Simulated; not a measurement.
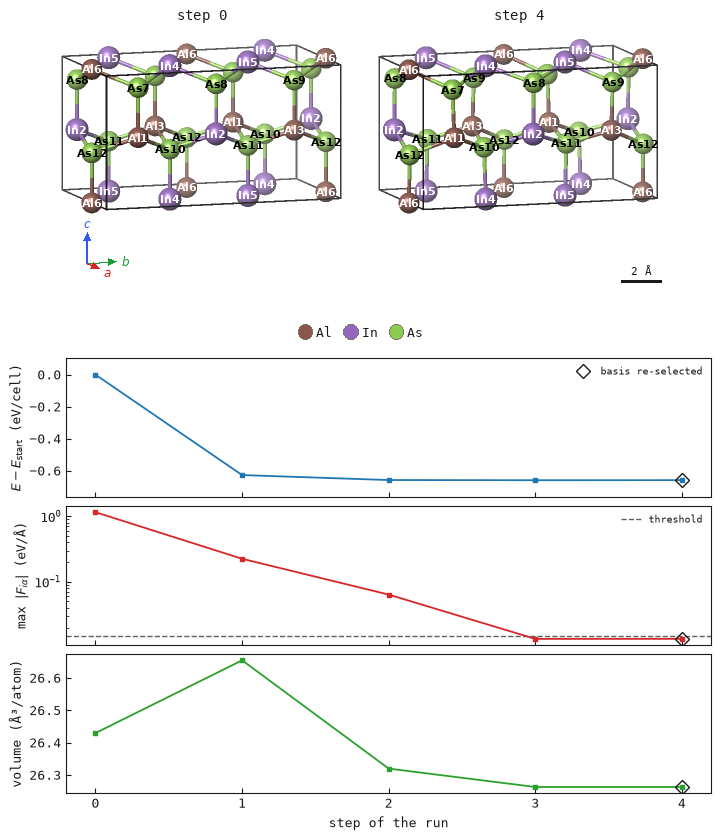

First and last geometry of a relaxation of solid AlInAs$_{2}$ (set up in Cm), with the history of the run. Style: ball-and-stick. Shown: the conventional cell (2 times the calculation's cell), slightly off an axis. Lengths and directions refer to the drawn axes.

Case: 3 of 6 In sites taken by Al, cell and atoms relaxed.

Method: DFT PBE, scalar-relativistic, plane waves, PAW. Set-up: plane-wave cutoff 420 eV; k-point mesh 6 × 6 × 6; occupations gaussian; smearing width 0.1 eV; no spin polarisation; cell and atoms relaxed; force threshold 0.015 eV/Å; at most 60 steps.

> What do the curves and the structures tell?

It converged. The largest moves relative to the cell, 0.17 Å, are those of As7, As9, As10, As11 and As12. As11 goes along [−2 2 3]. Largest moves by element: As 0.17 Å, In 0.04 Å, Al 0.04 Å. The volume changes by −0.6 %, with a 7.281 → 7.263 Å (−0.2 %), b 12.610 → 12.588 Å (−0.2 %), c 6.909 → 6.894 Å (−0.2 %). Near-neighbour distances that change, for instance: In2–As12 2.577 → 2.696 Å, In2–As10 2.577 → 2.692 Å, Al6–As7 2.577 → 2.464 Å, Al1–As7 2.587 → 2.492 Å. Bond angles that change, for instance: Al1–As11–Al3 109.3° → 115.9°, In4–As7–In5 109.3° → 103.1°, Al1–As7–Al6 109.7° → 115.3°. The space group stays Cm (No. 8). The energy falls by 0.659 eV per cell of the calculation in 3 accepted moves (4 points after the start). The largest force component goes from 1.2 to 0.013 eV/Å. The pressure goes from 0.44 to 0.01 GPa. The SCF was repeated once at an unchanged geometry on a basis and grid sized afresh for the cell, which shifted the energy by 0.4 meV per cell of the calculation at most. The run took 9.8 min on 2 threads of Arm Neoverse V1, on a shared host, peak memory 1.4 GiB.
